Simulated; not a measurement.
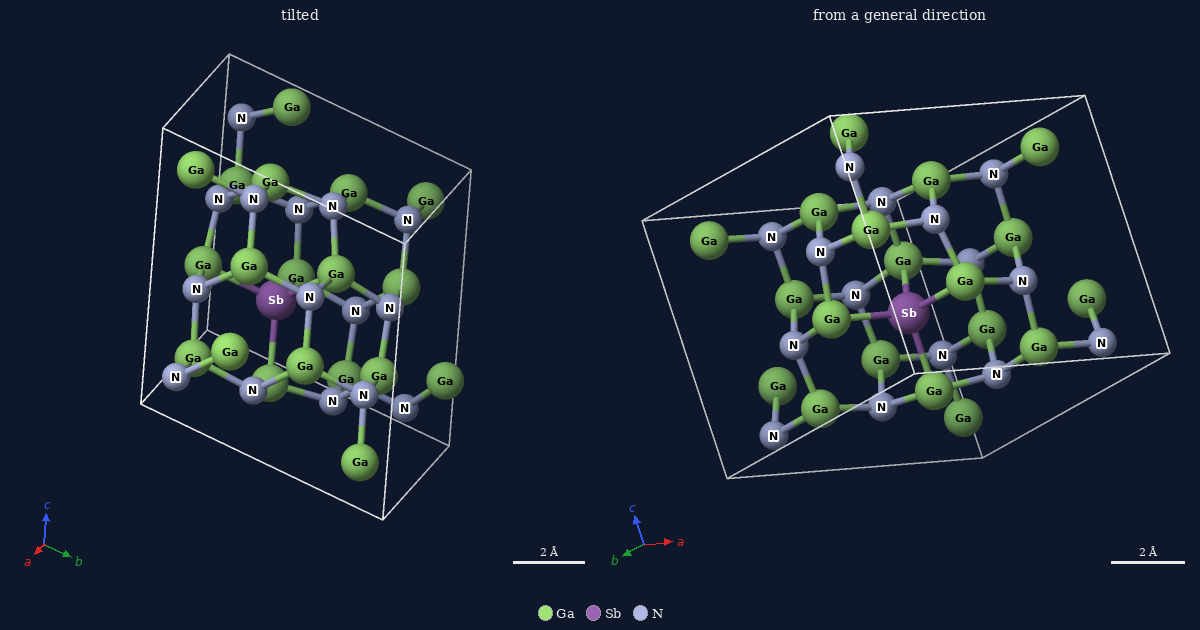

A ball-and-stick picture of a crystal structure, seen slightly off an axis and from a general direction. The frame is the supercell; atoms at its boundary are shown with their periodic copies. The host is GaN, in a cell of 32 sites, and the cell is neutral.

> Which defect is modelled here, and what are its neighbours?

Antimony on a nitrogen site (a substitutional impurity). It is bonded to four Ga in a tetrahedral arrangement at about 2.4 Å.

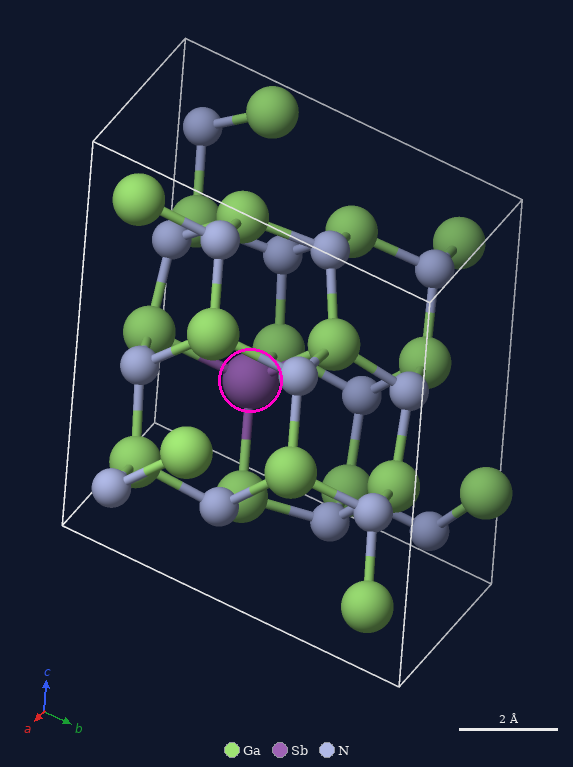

The same cell with a ring at the defect's site.

The atoms were relaxed in the host's cell with DFT PBE, scalar-relativistic, plane waves, PAW.

Time and hardware: a run of the PBE relaxation behind this (32 atoms in its input) took 48 s on 4 threads of Arm Neoverse V1, with a peak memory of 1 GiB. The machine was shared with other jobs. The program was a development build.
